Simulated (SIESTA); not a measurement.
System: CdSe, space group P6_3mc (No. 186).

Starting cell:
```
Cd Se
1.0
     4.30000    0.00000    0.00000
    -2.15000    3.72391    0.00000
     0.00000    0.00000    7.02000
Cd Se
2 2
Direct
  0.66667 0.33333 0.50000
  0.33333 0.66667 0.00000
  0.66667 0.33333 0.88500
  0.33333 0.66667 0.38500
```

Method: DFT in numerical atomic orbitals with pseudopotentials, no spin polarisation; energies at scaled volumes of the given cell, shape and fractions fixed, counted from the fit's minimum, third-order Birch-Murnaghan fit (SIESTA 5.4.2). Level: PBEsol.

- k mesh: 7×7×4
- occupations: Fermi–Dirac
- smearing width: 0.05 eV
- potentials: PseudoDojo 0.4 standard, converted to PSML
- program settings: basis DZP, mesh cutoff 800 Ry

Predict the energy and pressure against volume. The volume takes the values 26.42, 26.98, 27.54, 28.10, 28.66, 29.23, 29.79 Å³/atom.

A third-order Birch–Murnaghan fit gives V0 = 28.65 Å³/atom, B0 = 54.7 GPa and B′ = 4.9. The energy is 34.66 meV/atom at volume 26.42 Å³/atom and 7.16 meV/atom at 29.79 Å³/atom; the lowest computed point is at volume 28.66 Å³/atom (−0.08 meV/atom), in a single well. The pressure falls from 5.39 GPa at volume 26.42 Å³/atom to −1.89 GPa at 29.79 Å³/atom, and changes sign near 28.66 Å³/atom.

```tsv
volume (Å³/atom)	energy (meV/atom)	pressure (GPa)
26.42	34.66	5.39
26.98	18.62	3.79
27.54	7.90	2.38
28.10	1.78	1.13
28.66	-0.08	0.00
29.23	2.06	-0.99
29.79	7.16	-1.89
```

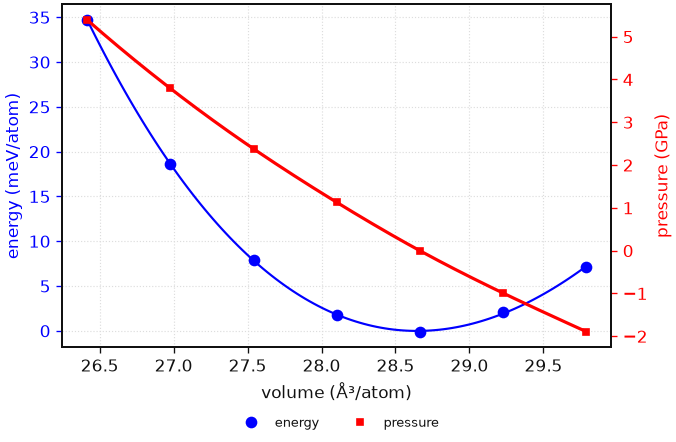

Limits of the calculation: mulliken charges of long orbitals; the atomic fractions, and in a volume scan the shape, are frozen while scaling, which makes layered, chain and framework solids too stiff.

Run time: the PBEsol equation of state behind this (4 atoms in its input) took 5.7 min on one thread of Arm Neoverse V1. The host was shared with other jobs.
